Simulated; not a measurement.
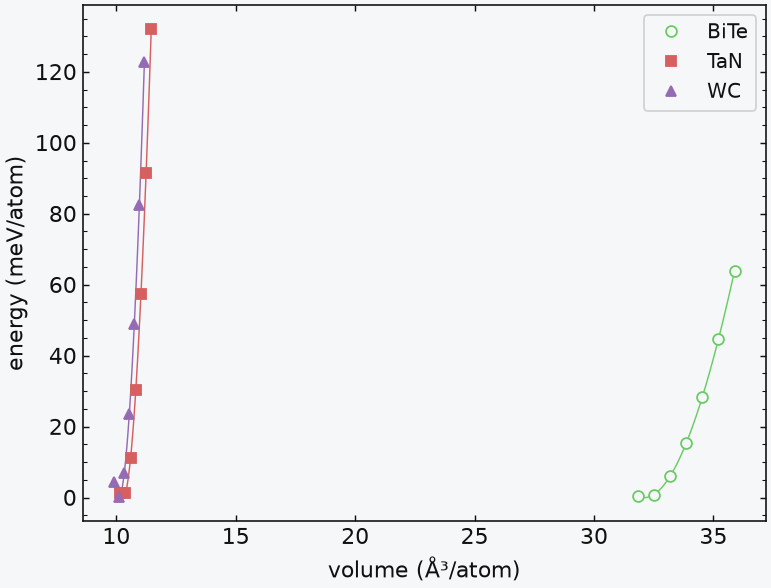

The picture above shows the energy against volume, with one curve for each compound, for BiTe, TaN and WC (all in space group Fm-3m (No. 225)).

Computed with an electronic-structure code: plane-wave DFT, no spin polarisation; energies at scaled volumes of the given cell, shape and fractions fixed, counted from the fit's minimum, third-order Birch-Murnaghan fit. Level: LDA.

occupations Fermi–Dirac; smearing width 0.05 eV; potentials built-in PAW; wave cutoff 420 eV; density cutoff 1680 eV.

Settings that differ: BiTe: k mesh 7×7×7; TaN: k mesh 10×10×10; WC: k mesh 10×10×10.

> Order the curves by fitted equilibrium volume, smallest first.

WC 10.091, TaN 10.275, BiTe 32.100 Å³/atom.

> Order the curves by fitted bulk modulus, smallest first.

BiTe 56.2, TaN 376.7, WC 405.7 GPa.

Limits of the calculation: spin-orbit coupling left out, heavy elements (BiTe).

The computed values:

BiTe:
```csv
volume (Å³/atom),energy (meV/atom)
31.82,0.42
32.50,0.86
33.18,5.98
33.85,15.27
34.53,28.30
35.21,44.65
35.89,63.97
```

TaN:
```csv
volume (Å³/atom),energy (meV/atom)
10.16,1
10.38,1
10.60,11
10.81,30
11.03,57
11.25,92
11.46,132
```

WC:
```csv
volume (Å³/atom),energy (meV/atom)
9.91,4
10.12,0
10.33,7
10.54,24
10.75,49
10.96,82
11.17,123
```

Cost: 3 timed runs behind this (LDA equation of state; inputs of 2 atoms) needed 6.9 to 15 s of wall time each, on 2 threads of Arm Neoverse N1 or Arm Neoverse V1. The hosts were shared with other jobs. The program was a development build.
